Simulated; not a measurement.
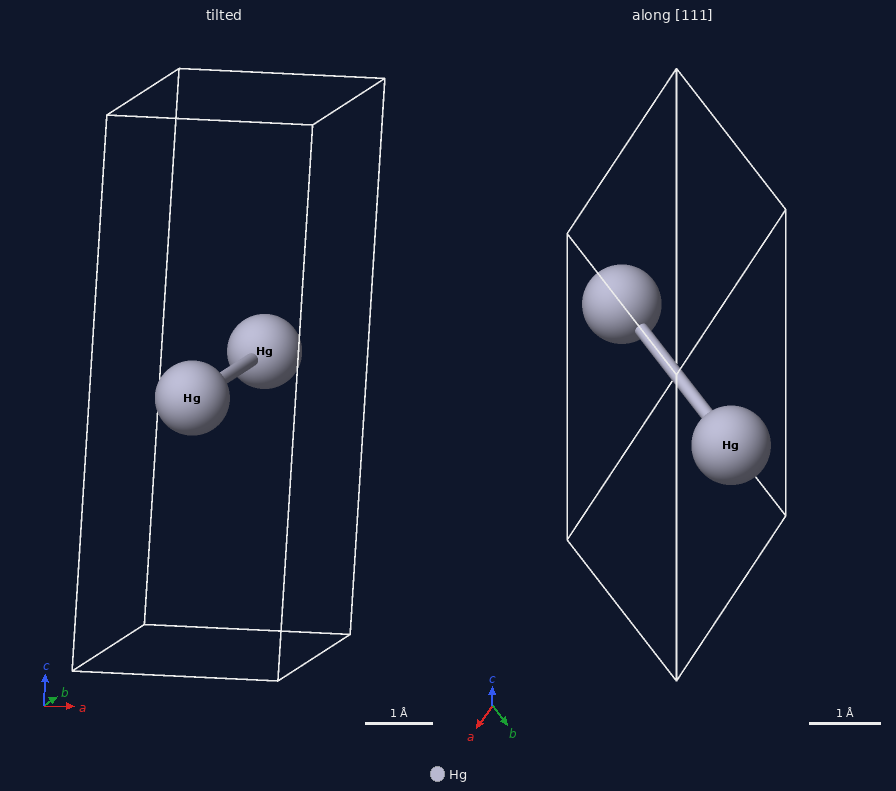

Ball-and-stick drawing of the structure, looking slightly off an axis and along [111]. Lines trace the edges of the simulation cell. Cell: a = 3.144 Å, b = 3.147 Å, c = 8.367 Å, α = 79.59°, β = 89.94°, γ = 60.04°.

State composition, symmetry and coordination.

The element is mercury. The cell holds one atom. Hg is surrounded by six Hg at about 3.1 Å. The contacts within bonding distance build Hg layers parallel to (001).

It derives from a structure listed in the Materials Project. The cell was then strained or its atoms displaced on purpose. A calculation with the program used it as input.

Time and hardware: the PBEsol single point behind this needed 7 s (wall time) on one thread (processor not recorded). The program was a development build.
